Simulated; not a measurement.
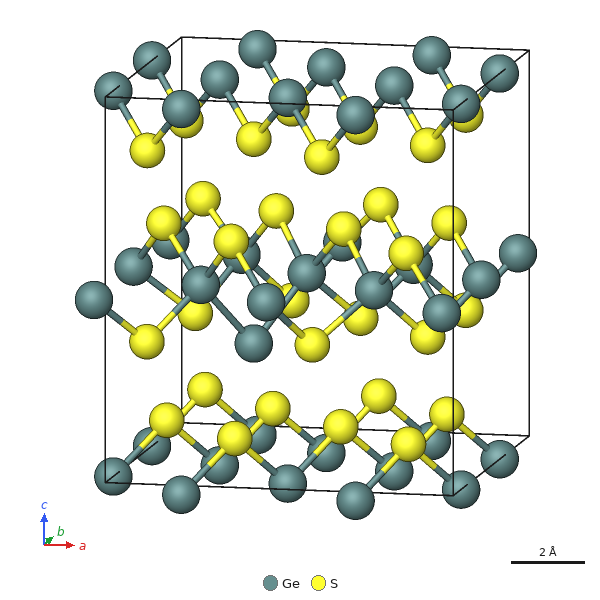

The image is a ball-and-stick drawing of a crystal, viewed slightly off an axis. One supercell is framed, with atoms on its boundary repeated. The host is GeS2, in a cell of 48 sites, and the cell is neutral.

How does this supercell depart from the perfect host?

Germanium on a sulfur site (an antisite). It is bonded to two Ge in a bent arrangement at about 2.5 Å.

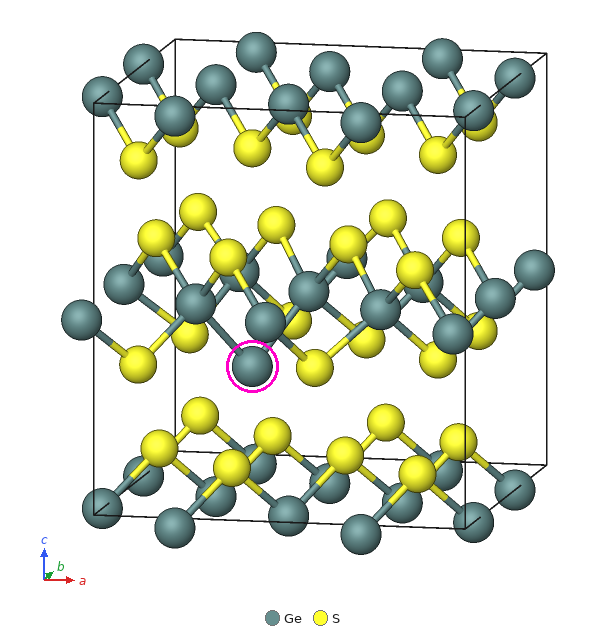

The same cell with a ring at the defect's site.

The atoms were relaxed in the host's cell with DFT PBE+D3(BJ), scalar-relativistic, plane waves, PAW.

Cost: the PBE+D3(BJ) relaxation behind this (48 atoms in its input) took 9.4 min on 4 threads of Arm Neoverse N1, with a peak memory of 2.7 GiB. The machine was shared, and the program was a development build.
